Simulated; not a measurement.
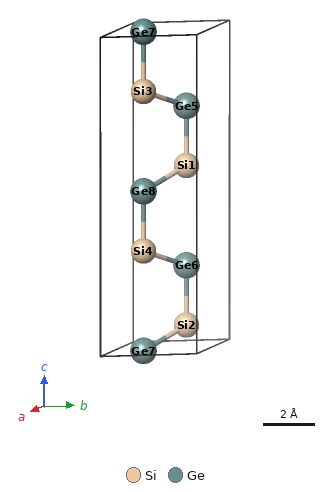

The structure as given in the input (ball-and-stick view of the reduced cell, seen slightly off an axis; atoms are numbered from 1 in the order of the input). An atom can appear more than once, as a periodic image. Near neighbours in the periodic cell (some may lie outside the picture): Si has 4 Ge at 2.40 to 2.41 Å; Ge has 4 Si at 2.40 to 2.41 Å.

# GeSi: a changed input and its effect

System: GeSi (8 atoms in the cell).
Method of run 1: DFT, LDA, plane waves, PAW, no spin polarisation.

The structure derives from a Materials Project entry. Text and figures count atoms from 1; the logs count them from 0 in places.

## Input, run 1
```yaml
crystal:
  lattice:
    - [-1.9522256493, -3.3813540124, 0.0]
    - [1.9522256493, -3.3813540124, 0.0]
    - [0.0, 0.0, 12.901566]
  atoms:
    - { symbol: Si, position: [0.3333333333, 0.3333333333, 0.4373035] }
    - { symbol: Si, position: [0.3333333333, 0.3333333333, 0.9373035] }
    - { symbol: Si, position: [0.6666666667, 0.6666666667, 0.1873035] }
    - { symbol: Si, position: [0.6666666667, 0.6666666667, 0.6873035] }
    - { symbol: Ge, position: [0.3333333333, 0.3333333333, 0.250196] }
    - { symbol: Ge, position: [0.3333333333, 0.3333333333, 0.750196] }
    - { symbol: Ge, position: [0.6666666667, 0.6666666667, 0.000196] }
    - { symbol: Ge, position: [0.6666666667, 0.6666666667, 0.500196] }
basis:
  ecutwfc: 420
kpoints:
  mp_grid: { grid: [10, 10, 3] }
hamiltonian:
  xc: lda
scf:
  occupations: { method: gaussian, width: 0.03 }
  n_extra_bands: 16
output:
  forces: true
  eigenvalues: true
  stress: true
```

Launched with:
```bash
dft run input.yaml --threads 2 --pin off --max-ram 5120MiB --backend cpu --events-out ev --progress --plain --runs-dir out
```

Hardware: 2 threads of Intel Xeon @ 2.50GHz (Skylake/Cascade Lake), 32 GiB of memory available, shared host.

## Output, shortened to warnings, some set-up lines, iterations and results (run 1)
```
Basis set: ecut = 420 eV, 3391 PW (Γ)
Symmetry: 24 space group operations
k-points: 28 of 300 (time reversal used)
Initial density: superposition of atomic densities (neutral atoms: chi_scale 0, normalization atom), corrected by the library's trained network
[...]
SCF iter   1: F=—  HF=-19297.261794 eV  |F-HF|=—  |Δ(HF+E_count)|=         —  Δρ=4.71e-3  dr2=2.32e-2  ethr=1.77e-3  ⟨swp⟩=5.9  Hψ=5918  notcnv=0  defer=66
SCF iter   2: F=—  HF=-19297.253290 eV  |F-HF|=—  |Δ(HF+E_count)|=   8.50e-3  Δρ=2.73e-3  dr2=6.81e-3  ethr=3.22e-5  ⟨swp⟩=1.2  Hψ=1693  notcnv=0  defer=158
SCF iter   3: F=—  HF=-19297.252376 eV  |F-HF|=—  |Δ(HF+E_count)|=   9.14e-4  Δρ=8.39e-4  dr2=5.06e-4  ethr=9.46e-6  ⟨swp⟩=2.0  Hψ=2185  notcnv=0  defer=158
SCF iter   4: F=—  HF=-19297.251665 eV  |F-HF|=—  |Δ(HF+E_count)|=   7.10e-4  Δρ=3.76e-4  dr2=1.39e-4  ethr=7.03e-7  ⟨swp⟩=2.1  Hψ=2014  notcnv=0  defer=158
SCF iter   5: F=—  HF=-19297.251604 eV  |F-HF|=—  |Δ(HF+E_count)|=   6.15e-5  Δρ=2.38e-4  dr2=4.02e-5  ethr=1.93e-7  ⟨swp⟩=2.0  Hψ=2202  notcnv=0  defer=158
SCF iter   6: F=—  HF=-19297.251558 eV  |F-HF|=—  |Δ(HF+E_count)|=   4.58e-5  Δρ=1.07e-4  dr2=8.47e-6  ethr=5.58e-8  ⟨swp⟩=2.0  Hψ=1754  notcnv=0  defer=158
SCF iter   7: F=—  HF=-19297.251551 eV  |F-HF|=—  |Δ(HF+E_count)|=   7.19e-6  Δρ=3.10e-5  dr2=6.84e-7  ethr=1.18e-8  ⟨swp⟩=2.4  Hψ=1993  notcnv=0  defer=158
SCF iter   8: F=-19297.251550 eV  HF=-19297.251550 eV  |F-HF|=3.96e-8  |Δ(HF+E_count)|=   6.29e-7  Δρ=5.13e-6  dr2=1.82e-8  ethr=1.39e-10  ⟨swp⟩=10.4  Hψ=7260  notcnv=0
SCF 1 converged in 8 iterations: F = -19297.251550 eV  dr2 = 1.82e-8
SCF converged after 8 iterations
Free energy (F): -19297.251550 eV
Harris-Foulkes:  -19297.251550 eV  (|F-HF|=3.96e-8)
Internal energy: -19297.251550 eV  (E = F + TS)
E sigma→0 (E₀):  -19297.251550 eV
Fermi energy:    7.622296 eV
--- Per-component energies (eV) ---
  E_band       = -628.754407
  E_kinetic    = 609.473610
  E_local      = -10632.018479  (includes V_loc(G=0)·N_el)
  E_nonlocal   = 1795.927482
  E_hartree    = 4665.460185
  E_xc         = -520.240493
  E_vxc        = -449.393463  (∫ρ·V_xc dr)
  E_paw        = -9711.688426  (= ΣΔE_a)
  E_vpaw       = -1283.678569  (= ΣTr[D̂ρ^β])
  E_aug_tail   = 0.001235  (compensation charges beyond the density's cutoff)
  E_ewald      = -5512.137291
  E_core_change = 7.970628  (= ΣΔE_core)
  E_smearing   = -0.000000  (= −TS)
  E_closure    = 0.000000  (closes the sum)
  Σ components = -19297.251550   (vs F -19297.251550, Δ=0.00e0)
--- Forces (eV/Å), atoms counted from 1 ---
  atom   1  Si     0.00000000     0.00000000    -0.00252933
  atom   2  Si     0.00000000     0.00000000    -0.00252933
  atom   3  Si     0.00000000    -0.00000000    -0.00252933
  atom   4  Si     0.00000000    -0.00000000    -0.00252933
  atom   5  Ge    -0.00000000     0.00000000     0.00253059
  atom   6  Ge     0.00000000     0.00000000     0.00253059
  atom   7  Ge     0.00000000    -0.00000000     0.00253059
  atom   8  Ge     0.00000000    -0.00000000     0.00253059
  max |Σ_I F_I| component: 5.04e-6 eV/Å
--- Stress (GPa, compression-positive) ---
       -2.091857       0.000000       0.000000
        0.000000      -2.091857       0.000000
       -0.000000       0.000000      -2.122888
  P = ⅓ Tr σ = -2.1022 GPa (-21.022 kbar)
```

The input of run 2 differs as follows (lines with − go, lines with + come):
```diff
-  xc: lda
+  xc: pbesol
-  n_extra_bands: 16
+  write_density: true
+  write_potential: true
+  elf: true
+  volumetric_format: npy
```

What does this change do to the results?

The total energies belong to different methods, so their difference says nothing on which is more stable or more accurate. The pressure goes from −2.10 to −0.25 GPa. The functional changes from LDA to PBEsol. Along LDA, PBEsol, PBE and RPBE the binding weakens and the preferred volume grows, so the same cell is under more pressure with the later ones. The SCF takes 7 iterations against 8.

## Output, shortened to warnings, some set-up lines, iterations and results (run 2)
```
Basis set: ecut = 420 eV, 3391 PW (Γ), exchange–correlation on 54×54×180 points (8 copies of the dense FFT grid, shifted against one another)
Symmetry: 24 space group operations
k-points: 28 of 300 (time reversal used)
Initial density: superposition of atomic densities (neutral atoms: chi_scale 0, normalization atom), corrected by the library's trained network
[...]
SCF iter   1: F=—  HF=-19499.736672 eV  |F-HF|=—  |Δ(HF+E_count)|=         —  Δρ=2.59e-3  dr2=1.40e-2  ethr=1.77e-3  ⟨swp⟩=7.0  Hψ=5038  notcnv=0
SCF iter   2: F=—  HF=-19499.730986 eV  |F-HF|=—  |Δ(HF+E_count)|=   5.69e-3  Δρ=1.63e-3  dr2=5.26e-3  ethr=1.94e-5  ⟨swp⟩=2.7  Hψ=2125  notcnv=0  defer=31
SCF iter   3: F=—  HF=-19499.730541 eV  |F-HF|=—  |Δ(HF+E_count)|=   4.46e-4  Δρ=8.24e-4  dr2=4.73e-4  ethr=7.30e-6  ⟨swp⟩=2.0  Hψ=2194  notcnv=0  defer=31
SCF iter   4: F=—  HF=-19499.729905 eV  |F-HF|=—  |Δ(HF+E_count)|=   6.35e-4  Δρ=3.53e-4  dr2=1.25e-4  ethr=6.57e-7  ⟨swp⟩=2.1  Hψ=1873  notcnv=0  defer=31
SCF iter   5: F=—  HF=-19499.729874 eV  |F-HF|=—  |Δ(HF+E_count)|=   3.18e-5  Δρ=1.24e-4  dr2=2.06e-5  ethr=1.73e-7  ⟨swp⟩=2.0  Hψ=2140  notcnv=0  defer=31
SCF iter   6: F=—  HF=-19499.729826 eV  |F-HF|=—  |Δ(HF+E_count)|=   4.81e-5  Δρ=3.77e-5  dr2=1.83e-6  ethr=2.86e-8  ⟨swp⟩=2.0  Hψ=2160  notcnv=0  defer=31
SCF iter   7: F=-19499.729826 eV  HF=-19499.729826 eV  |F-HF|=9.44e-8  |Δ(HF+E_count)|=   7.21e-8  Δρ=1.00e-5  dr2=9.42e-8  ethr=1.39e-10  ⟨swp⟩=10.9  Hψ=8870  notcnv=0
SCF 1 converged in 7 iterations: F = -19499.729826 eV  dr2 = 9.42e-8
SCF converged after 7 iterations
Free energy (F): -19499.729826 eV
Harris-Foulkes:  -19499.729826 eV  (|F-HF|=9.44e-8)
Internal energy: -19499.729826 eV  (E = F + TS)
E sigma→0 (E₀):  -19499.729826 eV
Fermi energy:    7.784873 eV
--- Per-component energies (eV) ---
  E_band       = -613.048850
  E_kinetic    = 607.220841
  E_local      = -10611.534687  (includes V_loc(G=0)·N_el)
  E_nonlocal   = 1786.522733
  E_hartree    = 4659.213265
  E_xc         = -518.577082
  E_vxc        = -446.338941  (∫ρ·V_xc dr)
  E_paw        = -9914.236893  (= ΣΔE_a)
  E_vpaw       = -1267.380318  (= ΣTr[D̂ρ^β])
  E_aug_tail   = 0.001301  (compensation charges beyond the density's cutoff)
  E_ewald      = -5512.137291
  E_core_change = 3.797988  (= ΣΔE_core)
  E_smearing   = -0.000000  (= −TS)
  E_closure    = 0.000000  (closes the sum)
  Σ components = -19499.729826   (vs F -19499.729826, Δ=0.00e0)
--- Forces (eV/Å), atoms counted from 1 ---
  atom   1  Si    -0.00000000     0.00000000    -0.01027655
  atom   2  Si     0.00000000     0.00000000    -0.01027655
  atom   3  Si    -0.00000000    -0.00000000    -0.01027655
  atom   4  Si    -0.00000000    -0.00000000    -0.01027655
  atom   5  Ge     0.00000000     0.00000000     0.01027597
  atom   6  Ge    -0.00000000     0.00000000     0.01027597
  atom   7  Ge    -0.00000000    -0.00000000     0.01027597
  atom   8  Ge     0.00000000    -0.00000000     0.01027597
  max |Σ_I F_I| component: 2.33e-6 eV/Å
--- Stress (GPa, compression-positive) ---
       -0.226706       0.000000       0.000000
        0.000000      -0.226706      -0.000000
       -0.000000       0.000000      -0.297435
  P = ⅓ Tr σ = -0.2503 GPa (-2.503 kbar)
```

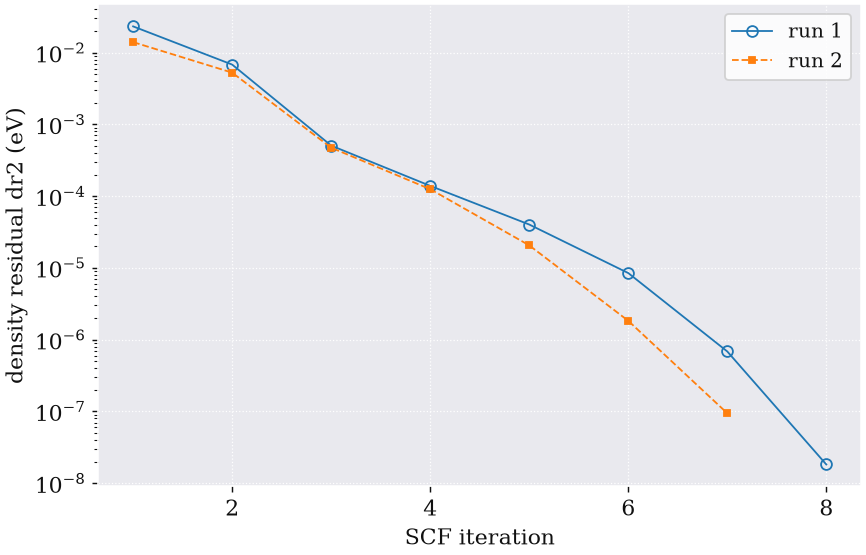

Convergence of the two runs: density residual dr2 against the SCF iteration. Run 1 takes 8 iterations in all, and run 2 takes 7.

## The two runs side by side

| quantity | run 1 | run 2 |
| --- | --- | --- |
| outcome | converged | converged |
| free energy per atom (eV) | −2412.1564 | −2437.4662 |
| gap on the mesh (eV) | 0.35 | 0.35 |
| pressure (GPa) | −2.10 | −0.25 |
| largest force (eV/Å) | 0.003 | 0.010 |
| SCF iterations | 8 | 7 |
| irreducible k-points | 28 | 28 |
| plane waves at Γ | 3391 | 3391 |
| wall time (shared host) | 12 s | 14 s |
